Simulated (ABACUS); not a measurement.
**AlAs: band-structure run**

AlAs (F-43m, 2 atoms in the cell), computed with Kohn-Sham DFT of a periodic cell, TASK, SG15 ONCV 1.2 PBE, no spin polarisation (ABACUS 3.10.1).

The structure derives from an entry of the Crystallography Open Database. It belongs to a series of runs on one base structure; here: bands on the converged density.

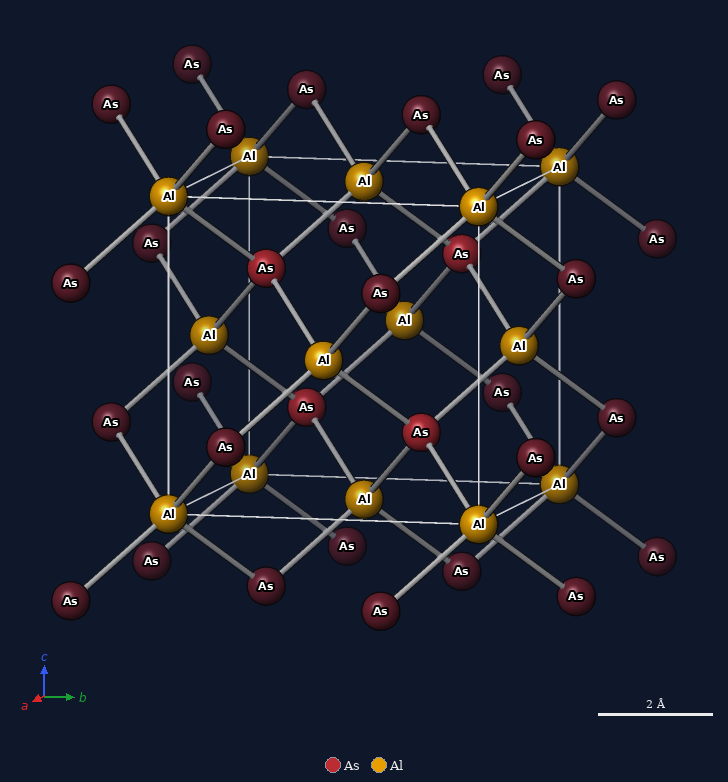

The structure (ball-and-stick view of the cell 4 times as large as that of the calculation, set on its symmetry axes, seen slightly off an axis; neighbours outside the cell are drawn fainter).

**Input**
```
INPUT_PARAMETERS
suffix              AlAs
calculation         nscf
basis_type          pw
pseudo_dir          ./
symmetry            -1
dft_functional      MGGA_X_TASK+LDA_C_PW
ecutwfc             97.0
pseudo_rcut         10
nspin               1
nbands              18
ks_solver           dav
smearing_method     fd
smearing_sigma      0.00367493
scf_thr             1e-08
scf_nmax            100
mixing_type         broyden
mixing_beta         0.7
mixing_tau          1
init_chg            file
pw_diag_thr         1e-07
out_band            1
kpar                4
```

**File STRU**
```
ATOMIC_SPECIES
As 74.9216 As_ONCV_PBE-1.2.upf
Al 26.9815 Al_ONCV_PBE-1.2.upf

LATTICE_CONSTANT
7.5641769609

LATTICE_VECTORS
0.0000000000 0.7071067812 0.7071067812
0.7071067812 0.0000000000 0.7071067812
0.7071067812 0.7071067812 0.0000000000

ATOMIC_POSITIONS
Cartesian

As
0.0
1
1.0606601718 1.0606601718 1.0606601718 1 1 1

Al
0.0
1
0.0000000000 0.0000000000 0.0000000000 1 1 1
```

**File KPT**
```
K_POINTS
12
Line
0.00000000 0.00000000 0.00000000 10 // G
0.50000000 0.00000000 0.50000000 10 // X
0.50000000 0.25000000 0.75000000 10 // W
0.37500000 0.37500000 0.75000000 10 // K
0.00000000 0.00000000 0.00000000 10 // G
0.50000000 0.50000000 0.50000000 10 // L
0.62500000 0.25000000 0.62500000 10 // U
0.50000000 0.25000000 0.75000000 10 // W
0.50000000 0.50000000 0.50000000 10 // L
0.37500000 0.37500000 0.75000000 1 // K
0.62500000 0.25000000 0.62500000 10 // U
0.50000000 0.00000000 0.50000000 1 // X
```

Run on 4 threads of AMD EPYC (Zen 3), 16 GiB of memory available, shared host.

Command:
```bash
OMP_NUM_THREADS=1 mpirun -np 4 abacus > log
```

**Output**
```
ABACUS v3.10.1

               Atomic-orbital Based Ab-initio Computation at UStc

 ------------------------------------------------------------------------------------

 READING GENERAL INFORMATION
                           global_out_dir = OUT.AlAs/
                           global_in_card = INPUT
                               pseudo_dir = ./
                              orbital_dir =
                                    DSIZE = 4
                                    GSIZE = 1

 READING UNITCELL INFORMATION
                                    ntype = 2
                  lattice constant (Bohr) = 7.56418
              lattice constant (Angstrom) = 4.00279

 READING ATOM TYPE 1
                               atom label = As
                      L=0, number of zeta = 1
                      L=1, number of zeta = 1
                      L=2, number of zeta = 1
             number of atom for this type = 1

 READING ATOM TYPE 2
                               atom label = Al
                      L=0, number of zeta = 1
                      L=1, number of zeta = 1
                      L=2, number of zeta = 1
             number of atom for this type = 1

                        TOTAL ATOM NUMBER = 2
CARTESIAN COORDINATES ( UNIT =       7.564176960900 Bohr ).
    atom                   x                   y                   z     mag                  vx                  vy                  vz
tauc_As1            1.0606601718        1.0606601718        1.0606601718  0.0000        0.0000000000        0.0000000000        0.0000000000
tauc_Al1            0.0000000000        0.0000000000        0.0000000000  0.0000        0.0000000000        0.0000000000        0.0000000000

                          Volume (Bohr^3) = 306.034
                             Volume (A^3) = 45.3495

 Lattice vectors: (Cartesian coordinate: in unit of a_0)
                   +0           +0.707107           +0.707107
            +0.707107                  +0           +0.707107
            +0.707107           +0.707107                  +0
 Reciprocal vectors: (Cartesian coordinate: in unit of 2 pi/a_0)
            -0.707107           +0.707107           +0.707107
            +0.707107           -0.707107           +0.707107
            +0.707107           +0.707107           -0.707107
 The esolver type has been set to : ksdft_pw

                PAO radial cut off (Bohr) = 10

 Read in pseudopotential file is As_ONCV_PBE-1.2.upf
                     pseudopotential type = NC
          exchange-correlation functional = PBE
                 nonlocal core correction = 0
                        valence electrons = 5
                                     lmax = 2
                           number of zeta = 0
                     number of projectors = 6
                           L of projector = 0
                           L of projector = 0
                           L of projector = 1
                           L of projector = 1
                           L of projector = 2
                           L of projector = 2
 XC functional updated to : MGGA_X_TASK+LDA_C_PW
          exchange-correlation functional = MGGA_X_TASK+LDA_C_PW
                PAO radial cut off (Bohr) = 10

 Read in pseudopotential file is Al_ONCV_PBE-1.2.upf
                     pseudopotential type = NC
          exchange-correlation functional = PBE
                 nonlocal core correction = 0
                        valence electrons = 11
                                     lmax = 1
                           number of zeta = 0
                     number of projectors = 4
                           L of projector = 0
                           L of projector = 0
                           L of projector = 1
                           L of projector = 1
 XC functional updated to : MGGA_X_TASK+LDA_C_PW
          exchange-correlation functional = MGGA_X_TASK+LDA_C_PW
     initial pseudo atomic orbital number = 0

 SETUP THE ELECTRONS NUMBER
            electron number of element As = 5
      total electron number of element As = 5
            electron number of element Al = 11
      total electron number of element Al = 11
            AUTOSET number of electrons:  = 16
                           occupied bands = 8
                                   NBANDS = 18
                                   NLOCAL = 18

%%%%%%%%%%%%%%%%%%%%%%%%%%%%%%%%%%%%%%%%%%%%%%%%%%%%%%%%%%%%%%%%%%%%%%%%%%%%%%%%%%%%%%%%%%%%%%%%%%%%%%%%%%
 Warning: the number of valence electrons in pseudopotential > 3 for Al: [Ne] 3s2 3p1
 Pseudopotentials with additional electrons can yield (more) accurate outcomes, but may be less efficient.
 If you're confident that your chosen pseudopotential is appropriate, you can safely ignore this warning.
%%%%%%%%%%%%%%%%%%%%%%%%%%%%%%%%%%%%%%%%%%%%%%%%%%%%%%%%%%%%%%%%%%%%%%%%%%%%%%%%%%%%%%%%%%%%%%%%%%%%%%%%%%

 SETUP THE PLANE WAVE BASIS
 energy cutoff for charge/potential (unit:Ry) = 388
            fft grid for charge/potential = [ 48, 48, 48 ]
                        fft grid division = [ 1, 1, 1 ]
        big fft grid for charge/potential = [ 48, 48, 48 ]
                                     nbxx = 110592
                                     nrxx = 110592

 SETUP PLANE WAVES FOR CHARGE/POTENTIAL
                    number of plane waves = 39597
                         number of sticks = 1531

 PARALLEL PW FOR CHARGE/POTENTIAL
     PROC   COLUMNS(POT)             PW
        1           1531          39597
 --------------- sum -------------------
        1           1531          39597
                            number of |g| = 378
                                  max |g| = 562
                                  min |g| = 0

----------- Double Check Mixing Parameters Begin ------------
mixing_type: broyden
mixing_beta: 0.7
mixing_gg0: 1
mixing_gg0_min: 0.1
mixing_ndim: 8
----------- Double Check Mixing Parameters End ------------

 SETUP K-POINTS
                                    nspin = 1
                                   nkstot = 102
K-POINTS DIRECT COORDINATES
 KPOINTS    DIRECT_X    DIRECT_Y    DIRECT_Z  WEIGHT
       1  0.00000000  0.00000000  0.00000000  1.0000
       2  0.05000000  0.00000000  0.05000000  1.0000
       3  0.10000000  0.00000000  0.10000000  1.0000
       4  0.15000000  0.00000000  0.15000000  1.0000
       5  0.20000000  0.00000000  0.20000000  1.0000
       6  0.25000000  0.00000000  0.25000000  1.0000
       7  0.30000000  0.00000000  0.30000000  1.0000
       8  0.35000000  0.00000000  0.35000000  1.0000
       9  0.40000000  0.00000000  0.40000000  1.0000
      10  0.45000000  0.00000000  0.45000000  1.0000
      11  0.50000000  0.00000000  0.50000000  1.0000
      12  0.50000000  0.02500000  0.52500000  1.0000
      13  0.50000000  0.05000000  0.55000000  1.0000
      14  0.50000000  0.07500000  0.57500000  1.0000
      15  0.50000000  0.10000000  0.60000000  1.0000
      16  0.50000000  0.12500000  0.62500000  1.0000
      17  0.50000000  0.15000000  0.65000000  1.0000
      18  0.50000000  0.17500000  0.67500000  1.0000
      19  0.50000000  0.20000000  0.70000000  1.0000
      20  0.50000000  0.22500000  0.72500000  1.0000
      21  0.50000000  0.25000000  0.75000000  1.0000
      22  0.48750000  0.26250000  0.75000000  1.0000
      23  0.47500000  0.27500000  0.75000000  1.0000
      24  0.46250000  0.28750000  0.75000000  1.0000
      25  0.45000000  0.30000000  0.75000000  1.0000
      26  0.43750000  0.31250000  0.75000000  1.0000
      27  0.42500000  0.32500000  0.75000000  1.0000
      28  0.41250000  0.33750000  0.75000000  1.0000
      29  0.40000000  0.35000000  0.75000000  1.0000
      30  0.38750000  0.36250000  0.75000000  1.0000
[... 72 further k points ...]

           k-point number in this process = 26
       minimum distributed K point number = 25

[... K-POINTS CARTESIAN COORDINATES: 26 rows ...]

[... K-POINTS DIRECT COORDINATES: 26 rows ...]

 SETUP PLANE WAVES FOR WAVE FUNCTIONS
     energy cutoff for wavefunc (unit:Ry) = 97
              fft grid for wave functions = [ 48, 48, 48 ]
                    number of plane waves = 5961
                         number of sticks = 433

 PARALLEL PW FOR WAVE FUNCTIONS
     PROC   COLUMNS(POT)             PW
        1            433           5961
 --------------- sum -------------------
        1            433           5961

 SETUP NONLOCAL PSEUDOPOTENTIALS IN PLANE WAVE BASIS
 As non-local projectors:
 projector 1 L=0
 projector 2 L=0
 projector 3 L=1
 projector 4 L=1
 projector 5 L=2
 projector 6 L=2
 Al non-local projectors:
 projector 1 L=0
 projector 2 L=0
 projector 3 L=1
 projector 4 L=1
      TOTAL NUMBER OF NONLOCAL PROJECTORS = 26

 Init Non-Local PseudoPotential table :
 Init Non-Local-Pseudopotential done.

                                     npwx = 4960

 -------------------------------------------
 NONSELF-CONSISTENT
 -------------------------------------------
                                 init_chg = file
 try to read charge from file
 Read in the charge density: OUT.AlAs//AlAs-CHARGE-DENSITY.restart
 try to read kinetic energy density from file
 Read in the kinetic energy density: OUT.AlAs//AlAs-TAU-DENSITY.restart

 PW ALGORITHM --------------- ION=   1  ELEC=   1--------------------------------

 k(1/102) Iter steps (avg)=11 threshold=1e-07
 k(2/102) Iter steps (avg)=12 threshold=1e-07
 k(3/102) Iter steps (avg)=11 threshold=1e-07
 k(4/102) Iter steps (avg)=12 threshold=1e-07
 k(5/102) Iter steps (avg)=12 threshold=1e-07
 k(6/102) Iter steps (avg)=13 threshold=1e-07
 k(7/102) Iter steps (avg)=16 threshold=1e-07
 k(8/102) Iter steps (avg)=23 threshold=1e-07
 k(9/102) Iter steps (avg)=17 threshold=1e-07
 k(10/102) Iter steps (avg)=15 threshold=1e-07

 k(11/102) Iter steps (avg)=14 threshold=1e-07
 k(12/102) Iter steps (avg)=13 threshold=1e-07
 k(13/102) Iter steps (avg)=15 threshold=1e-07
 k(14/102) Iter steps (avg)=16 threshold=1e-07
 k(15/102) Iter steps (avg)=18 threshold=1e-07
 k(16/102) Iter steps (avg)=22 threshold=1e-07
 k(17/102) Iter steps (avg)=23 threshold=1e-07
 k(18/102) Iter steps (avg)=21 threshold=1e-07
 k(19/102) Iter steps (avg)=19 threshold=1e-07
 k(20/102) Iter steps (avg)=19 threshold=1e-07
 k(21/102) Iter steps (avg)=19 threshold=1e-07
 k(22/102) Iter steps (avg)=18 threshold=1e-07
 k(23/102) Iter steps (avg)=19 threshold=1e-07
 k(24/102) Iter steps (avg)=19 threshold=1e-07
 k(25/102) Iter steps (avg)=19 threshold=1e-07
 k(26/102) Iter steps (avg)=20 threshold=1e-07
[... levels at 26 k points of this process ...]

 Density error is 0.00000000000
                          Error Threshold = 1.00000000000e-07
----------------------------------------------------------
     Energy           Rydberg                 eV
----------------------------------------------------------
 E_KohnSham     -149.6111627136      -2035.5642973103
 E_KS(sigma->0) -149.6111627136      -2035.5642973102
 E_Harris       -149.6111627136      -2035.5642973103
 E_band         -40.8489269002       -555.7781630287
 E_one_elec     -106.1221142170      -1443.8654371576
 E_Hartree      44.5585362283        606.2499872446
 E_xc           -17.2261200910       -234.3733876705
 E_Ewald        -70.8214646339       -963.5754597267
 E_entropy(-TS) -0.0000000000        -0.0000000001
 E_descf        0.0000000000         0.0000000000
 E_exx          0.0000000000         0.0000000000
 E_Fermi        0.7303185795         9.9364940365
----------------------------------------------------------

 charge density convergence is achieved
 final etot is -2035.5642973 eV
 EFERMI = 9.9364940365 eV

 STATE ENERGY(eV) AND OCCUPATIONS    NSPIN == 1
 1/26 kpoint (Cartesian) = 0.0000 0.0000 0.0000 (4957 pws)
       1       -104.697      0.0196078
       2       -61.7974      0.0196078
       3       -61.7974      0.0196078
       4       -61.7974      0.0196078
       5       -5.84480      0.0196078
       6        8.50442      0.0196078
       7        8.50442      0.0196078
       8        8.50442      0.0196078
       9        13.0198    3.24786e-29
      10        15.3014    4.93347e-49
      11        15.3014    4.93347e-49
      12        15.3014    4.93346e-49
      13        19.4403    5.53459e-85
      14        19.4403    5.53459e-85
      15        21.9631        0.00000
      16        23.8474        0.00000
      17        23.8474        0.00000
      18        23.8474        0.00000

 2/26 kpoint (Cartesian) = 0.0000 0.070711 0.0000 (4945 pws)
       1       -104.697      0.0196078
       2       -61.7974      0.0196078
       3       -61.7974      0.0196078
       4       -61.7974      0.0196078
       5       -5.80280      0.0196078
       6        8.24431      0.0196078
       7        8.40846      0.0196078
       8        8.40846      0.0196078
       9        13.3086    1.00704e-31
      10        15.1541    9.39933e-48
      11        15.4656    1.85065e-50
      12        15.4656    1.85065e-50
      13        19.0402    1.65355e-81
      14        19.4983    1.73665e-85
      15        22.2046        0.00000
      16        23.9362        0.00000
      17        23.9362        0.00000
      18        24.0743        0.00000

 3/26 kpoint (Cartesian) = 0.0000 0.14142 0.0000 (4945 pws)
       1       -104.697      0.0196078
       2       -61.7974      0.0196078
       3       -61.7974      0.0196078
       4       -61.7974      0.0196078
       5       -5.67807      0.0196078
       6        7.61208      0.0196078
       7        8.15011      0.0196078
       8        8.15011      0.0196078
       9        13.9754    1.62491e-37
      10        14.7748    1.85089e-44
      11        15.9266    1.83281e-54
      12        15.9266    1.83280e-54
      13        18.1895    4.05444e-74
      14        19.6720    5.38448e-87
      15        22.8722        0.00000
      16        24.2021        0.00000
      17        24.2021        0.00000
      18        24.5421        0.00000

 4/26 kpoint (Cartesian) = 0.0000 0.21213 0.0000 (4933 pws)
       1       -104.697      0.0196078
       2       -61.7975      0.0196078
       3       -61.7974      0.0196078
       4       -61.7974      0.0196078
       5       -5.47430      0.0196078
       6        6.82035      0.0196078
       7        7.79448      0.0196078
       8        7.79448      0.0196078
       9        14.1848    2.46679e-39
      10        14.6586    1.89274e-43
      11        16.6146    1.93565e-60
      12        16.6146    1.93565e-60
      13        17.5226    2.51168e-68
      14        19.9614        0.00000
      15        23.8471        0.00000
      16        24.6425        0.00000
      17        24.6425        0.00000
      18        25.0811        0.00000

 5/26 kpoint (Cartesian) = 0.0000 0.28284 0.0000 (4933 pws)
       1       -104.697      0.0196078
       2       -61.7976      0.0196078
       3       -61.7975      0.0196078
       4       -61.7975      0.0196078
       5       -5.19850      0.0196078
       6        5.98253      0.0196078
       7        7.40457      0.0196078
       8        7.40457      0.0196078
       9        13.6155    2.17363e-34
      10        14.5671    1.17980e-42
      11        17.4599    8.81745e-68
      12        17.4599    8.81744e-68
      13        17.7688    1.82838e-70
      14        20.3662        0.00000
      15        25.0091        0.00000
      16        25.2463        0.00000
      17        25.2463        0.00000
      18        25.7196        0.00000

 6/26 kpoint (Cartesian) = 0.0000 0.35355 0.0000 (4953 pws)
       1       -104.697      0.0196078
       2       -61.7977      0.0196078
       3       -61.7975      0.0196078
       4       -61.7975      0.0196078
       5       -4.86222      0.0196078
       6        5.15119      0.0196078
       7        7.02626      0.0196078
       8        7.02626      0.0196078
       9        12.9948    5.35419e-29
      10        13.9783    1.53429e-37
      11        18.4091    5.01373e-76
      12        18.4091    5.01373e-76
      13        18.8097    1.66248e-79
      14        20.8859        0.00000
      15        25.9736        0.00000
      16        25.9736        0.00000
      17        26.1394        0.00000
      18        26.6341        0.00000

[... levels at 20 further k points ...]

 --------------------------------------------
 !FINAL_ETOT_IS -2035.564297310260 eV
 --------------------------------------------

 Output bands in file: OUT.AlAs/BANDS_1.dat
```

**Standard output**
```
ABACUS v3.10.1

               Atomic-orbital Based Ab-initio Computation at UStc

 dft_functional readin is: MGGA_X_TASK+LDA_C_PW
 dft_functional in pseudopot file is: PBE
 Please make sure this is what you need
 dft_functional readin is: MGGA_X_TASK+LDA_C_PW
 dft_functional in pseudopot file is: PBE
 Please make sure this is what you need

%%%%%%%%%%%%%%%%%%%%%%%%%%%%%%%%%%%%%%%%%%%%%%%%%%%%%%%%%%%%%%%%%%%%%%%%%%%%%%%%%%%%%%%%%%%%%%%%%%%%%%%%%
 Warning: the number of valence electrons in pseudopotential > 3 for Al: [Ne] 3s2 3p1
 Pseudopotentials with additional electrons can yield (more) accurate outcomes, but may be less efficient.
 If you're confident that your chosen pseudopotential is appropriate, you can safely ignore this warning.
%%%%%%%%%%%%%%%%%%%%%%%%%%%%%%%%%%%%%%%%%%%%%%%%%%%%%%%%%%%%%%%%%%%%%%%%%%%%%%%%%%%%%%%%%%%%%%%%%%%%%%%%%

 UNIFORM GRID DIM        : 48 * 48 * 48
 UNIFORM GRID DIM(BIG)   : 48 * 48 * 48
func,idMGGA_X_TASK 707
func,idLDA_C_PW 12
 ---------------------------------------------------------
 ---------------------------------------------------------
 SPIN    KPOINTS         PROCESSORS  THREADS
 1       102             4           4
 ---------------------------------------------------------
 Use plane wave basis
 ---------------------------------------------------------
 ELEMENT NATOM       XC
 As      1
 Al      1
 ---------------------------------------------------------
 Initial plane wave basis and FFT box
 ---------------------------------------------------------
 -------------------------------------------
 NONSELF-CONSISTENT :
 -------------------------------------------
 START CHARGE      : file
 ITER       ETOT/eV          EDIFF/eV         DRHO         DKIN     TIME/s
 DA1     -2.03556430e+03   0.00000000e+00   0.0000e+00   0.0000e+00  76.20
```

**Results in brief**

- outcome: converged
- space group (tolerance 0.01 Å): F-43m (216)
- electrons treated: 16
- Fermi energy of the self-consistent step: 9.662 eV
- gap on the band path: 2.48 eV
- wall time: 78 s (CPU time 5.2 min)
- peak memory: 0.52 GiB
